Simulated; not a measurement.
Consider LiB12N12 (slab).

```cif
data_structure
_symmetry_space_group_name_H-M 'P 1'
_symmetry_Int_Tables_number 1
_cell_length_a 5.0129
_cell_length_b 5.0129
_cell_length_c 25.6168
_cell_angle_alpha 90.000
_cell_angle_beta 90.000
_cell_angle_gamma 120.000
_cell_volume 557.48
loop_
_atom_site_label
_atom_site_type_symbol
_atom_site_fract_x
_atom_site_fract_y
_atom_site_fract_z
_atom_site_occupancy
B1 B 0.16667 0.33333 0.33181 1
B2 B 0.16667 0.83333 0.33181 1
B3 B 0.66667 0.33333 0.33181 1
B4 B 0.66667 0.83333 0.33181 1
N1 N 0.33333 0.16667 0.33181 1
N2 N 0.33333 0.66667 0.33181 1
N3 N 0.83333 0.16667 0.33181 1
N4 N 0.83333 0.66667 0.33181 1
B5 B 0.33333 0.16667 0.46096 1
B6 B 0.33333 0.66667 0.46096 1
B7 B 0.83333 0.16667 0.46096 1
B8 B 0.83333 0.66667 0.46096 1
N5 N 0.16667 0.33333 0.46096 1
N6 N 0.16667 0.83333 0.46096 1
N7 N 0.66667 0.33333 0.46096 1
N8 N 0.66667 0.83333 0.46096 1
B9 B 0.16667 0.33333 0.59011 1
B10 B 0.16667 0.83333 0.59011 1
B11 B 0.66667 0.33333 0.59011 1
B12 B 0.66667 0.83333 0.59011 1
N9 N 0.33333 0.16667 0.59011 1
N10 N 0.33333 0.66667 0.59011 1
N11 N 0.83333 0.16667 0.59011 1
N12 N 0.83333 0.66667 0.59011 1
Li1 Li 0.16667 0.33333 0.71575 1
```

The program warned that a starting moment wasn't kept; spin-polarised, but the moments vanished.

Theory: DFT PBE+D3(BJ), scalar-relativistic, plane waves, PAW.

Q: What can the converged valence pseudo-density and electron localisation function tell about the bonding?

A: B–N (1.45 Å): the density is about 1.8 e/Å³ at the midpoint; the ELF peaks at about 0.95 between the atoms.
Li–B (3.22 Å): the density is about 0.03 e/Å³ at the midpoint, with its minimum of 0.02 e/Å³ about 1.1 Å from Li; the ELF is about 0.10 at the midpoint (no localised pair shows between them).

Q: Metal or insulator at this level of theory?

A: It has no gap at the Fermi level in this calculation.

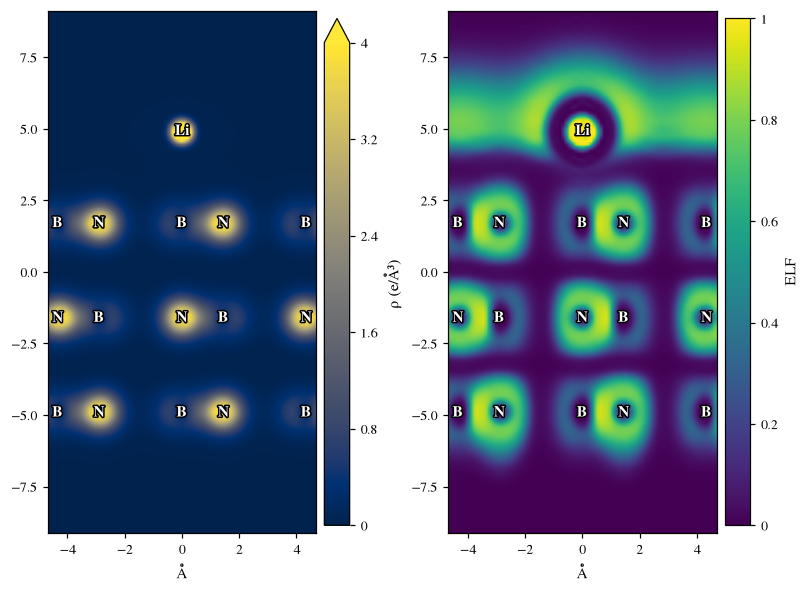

Computed valence pseudo-density and electron localisation function on the (110) plane of the calculation cell, a cut from vacuum to vacuum, in this order. 

In a PAW calculation such maps are meaningful between the atoms, not at the nuclei.

Time and hardware: the PBE+D3(BJ) relaxation behind this (25 atoms in its input) took 4.1 min (wall time) on 4 threads of Arm Neoverse V1, with a peak memory of 1.5 GiB. Launch command: `dft run input.yaml --threads 4 --pin off --max-ram 10240MiB --backend cpu --events-out ev --progress --plain --runs-dir out`. The host was shared with other jobs. The program was a development build.
